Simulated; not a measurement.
# Single-point calculation, with input and output: B₆N₆Cl (part 1 of 3)

The run: single-point calculation of B₆N₆Cl (slab, 13 atoms in the cell). Method and program: DFT PBEsol, scalar-relativistic, plane waves, PAW, PAW set soft_1, spin-polarised.

The structure derives from a Materials Project entry. Figures and captions count atoms from 1; the log counts them from 0 in places.

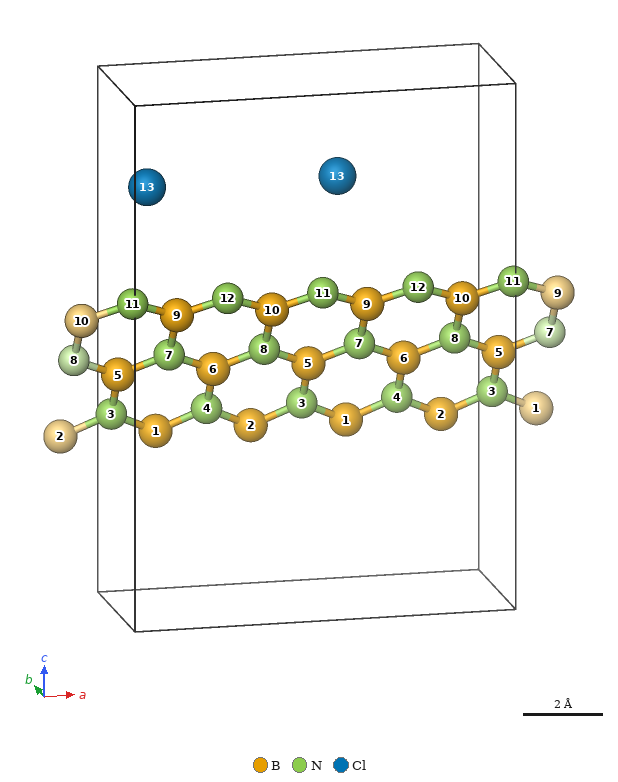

The input geometry (ball-and-stick view of the 2 × 1 repeat of the cell, with the vacuum cut short, seen slightly off an axis; neighbours outside the cell are drawn fainter; atoms are numbered from 1 in the order of the input). An atom can appear more than once, as a periodic image.

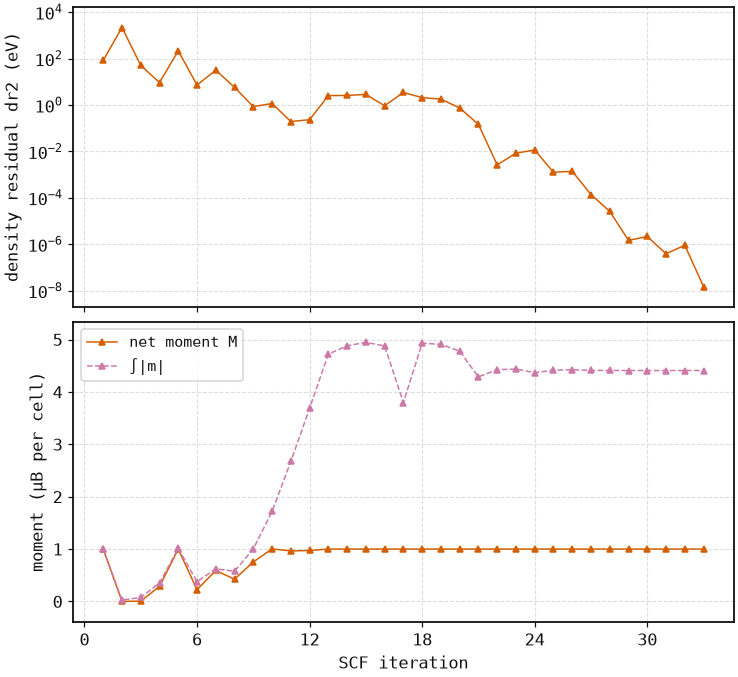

Convergence of the self-consistent field: density residual dr2 and magnetic moment against the SCF iteration. The residual falls unevenly and jumps up by a factor of two or more 7 times on the way down. The net moment starts and ends at 1.0 μB per cell, with excursions between 0.0 and 1.0 on the way.

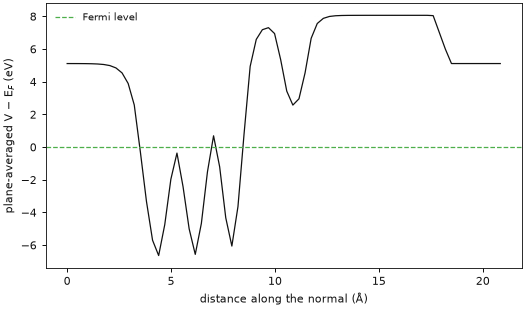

Plane average of the electrostatic potential energy of an electron across the cell, from the Fermi level. The vacuum level lies 8.06 eV above the Fermi level on the upper side and 5.11 eV on the lower.

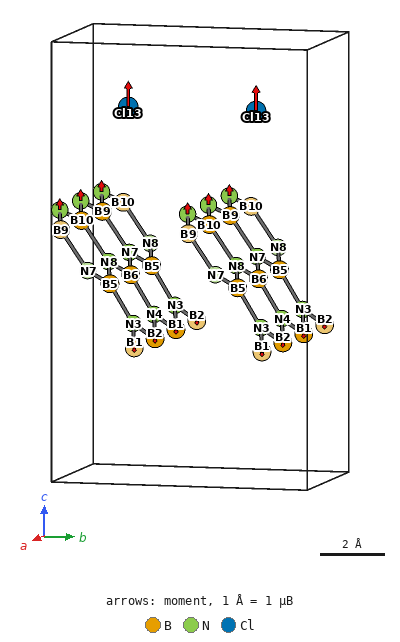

Magnetic moments of the sites as red arrows (ball-and-stick view of the 1 × 2 repeat of the cell, with the vacuum cut short, seen slightly off an axis; neighbours outside the cell are drawn fainter; atoms are numbered from 1 in the order of the input); small moments hardly show. The run is collinear, so the axis drawn is arbitrary. Site moments: Cl13 (0.83 μB); N12 (0.39 μB); N11 (0.38 μB); B1, B2 (−0.16 μB); N7, N8 (0.07 μB). They are counted near the atoms and needn't add up to the moment of the cell.

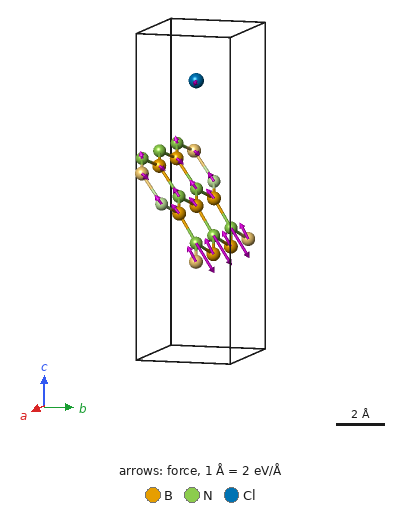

Forces on the atoms as pink arrows (ball-and-stick view of the cell of the calculation, with the vacuum cut short, seen slightly off an axis; neighbours outside the cell are drawn fainter); the smallest are left out. The largest act on N3 (2.99 eV/Å); N4 (2.96 eV/Å); B2 (1.57 eV/Å); B1 (1.55 eV/Å), among others. Atoms are counted from 1 in the order of the input and aren't labelled in the picture. The geometry is not a stationary point of this energy.

These pictures come from the run below.

## Input
```yaml
crystal:
  lattice:
    - [5.0085698623, 0.0, 0.0]
    - [0.0, 4.1595349811, 0.0]
    - [0.0, 0.0, 21.1331634959]
  atoms:
    - { symbol: B, position: [0.25, 0.7284967927, 0.1892759691] }
    - { symbol: B, position: [0.75, 0.7284967927, 0.1892759691] }
    - { symbol: "N", position: [0.0, 0.6380607127, 0.2184359631] }
    - { symbol: "N", position: [0.5, 0.6380607127, 0.2184359631] }
    - { symbol: B, position: [0.0, 0.4570291918, 0.276807335] }
    - { symbol: B, position: [0.5, 0.4570291918, 0.276807335] }
    - { symbol: "N", position: [0.25, 0.363755641, 0.3027804551] }
    - { symbol: "N", position: [0.75, 0.363755641, 0.3027804551] }
    - { symbol: B, position: [0.25, 0.1532159848, 0.3628676453] }
    - { symbol: B, position: [0.75, 0.1532159848, 0.3628676453] }
    - { symbol: "N", position: [0.0, 0.06462585, 0.3848531006] }
    - { symbol: "N", position: [0.5, 0.06462585, 0.3848531006] }
    - { symbol: Cl, position: [0.125, 0.31462585, 0.516873089], spin: 1.0 }
basis:
  ecutwfc: 420
kpoints:
  mp_grid: { grid: [6, 7, 1] }
hamiltonian:
  xc: pbesol
  pseudopotentials: { kind: paw, paw: { folder: soft_1 } }
scf:
  occupations: { method: gaussian, width: 0.05 }
output:
  forces: true
  eigenvalues: true
  populations: true
magnetization:
  spin_polarized: true
efield:
  axis: 3
  dipole_correction: true
  ramp_width: 0.04
```

Run as:
```bash
dft run input.yaml --threads 1 --pin off --max-ram 3072MiB --backend cpu --events-out ev --progress --plain --runs-dir out
```

## The program's output
```
Warning: [file] the record states the generating functional pbe (its physics header spells it `PBE`), which answers neither for hamiltonian.xc's functional nor for the pbesol family's — results may be inconsistent (PPs are generated against a specific XC)
Warning: [file] the record states the generating functional pbe (its physics header spells it `PBE`), which answers neither for hamiltonian.xc's functional nor for the pbesol family's — results may be inconsistent (PPs are generated against a specific XC)
Warning: [file] the record states the generating functional pbe (its physics header spells it `PBE`), which answers neither for hamiltonian.xc's functional nor for the pbesol family's — results may be inconsistent (PPs are generated against a specific XC)
Engine: dft, aarch64-unknown-linux-gnu
Pseudopotentials: kind: paw
Pseudopotential: B, paw, valence charge 3, recommended cutoff 420 eV (normal), [file]
Pseudopotential: N, paw, valence charge 5, recommended cutoff 420 eV (normal), [file]
Pseudopotential: Cl, paw, valence charge 7, recommended cutoff 420 eV (normal), [file]
Functional definition: PBEsol
  exchange = pbesol_x
  correlation = pbesol_c
Crystal: 13 atoms, lattice volume = 440.274 Å³
Basis set: ecut = 420 eV, 8563 PW (Γ), exchange–correlation on 72×60×288 points (8 copies of the dense FFT grid, shifted against one another)
Bands: 41, of which v1, the nominal top of the filled ones, is band 28 counted from 1 (27 counted from 0)
Symmetry: 1 space group operations
k-points: 22 of 42 (time reversal used)
Non-local potential: B, projectors of the file, l = 0: 2, l = 1: 2, l = 2: 1
Non-local potential: N, projectors of the file, l = 0: 2, l = 1: 2, l = 2: 1
Non-local potential: Cl, projectors of the file, l = 0: 2, l = 1: 2, l = 2: 1
PAW form: soft (Blöchl's): semilocal exchange-correlation on the pseudo side does not see the compensation charge
PAW frozen core: B, regenerated for the run's functional, and the local potential with it (the file was generated under x = pbe(κ = 0.804, μ = 0.2195149727645171), c = pbe(β = 0.06672455060314922))
PAW frozen core: N, regenerated for the run's functional, and the local potential with it (the file was generated under x = pbe(κ = 0.804, μ = 0.2195149727645171), c = pbe(β = 0.06672455060314922))
PAW frozen core: Cl, regenerated for the run's functional, and the local potential with it (the file was generated under x = pbe(κ = 0.804, μ = 0.2195149727645171), c = pbe(β = 0.06672455060314922))
PAW one-centre angular grid: B, 110 points (default); XC on 64 Gauss nodes
PAW one-centre angular grid: N, 110 points (default); XC on 64 Gauss nodes
PAW one-centre angular grid: Cl, 110 points (default); XC on 64 Gauss nodes
Starting moments: Σ|m| = 1 μB on 1 of 13 sites
Initial wavefunctions: pseudopotential atomic-orbital guess
Functional: x = pbesol(κ = 0.804, μ = 0.12345679012345678), c = pbesol(β = 0.046)
```

A run of the PBEsol single point behind this (13 atoms in its input) needed 6.8 min on one thread of Arm Neoverse N1, with a peak memory of 0.9 GiB. The host was shared with other jobs. The program was a development build.
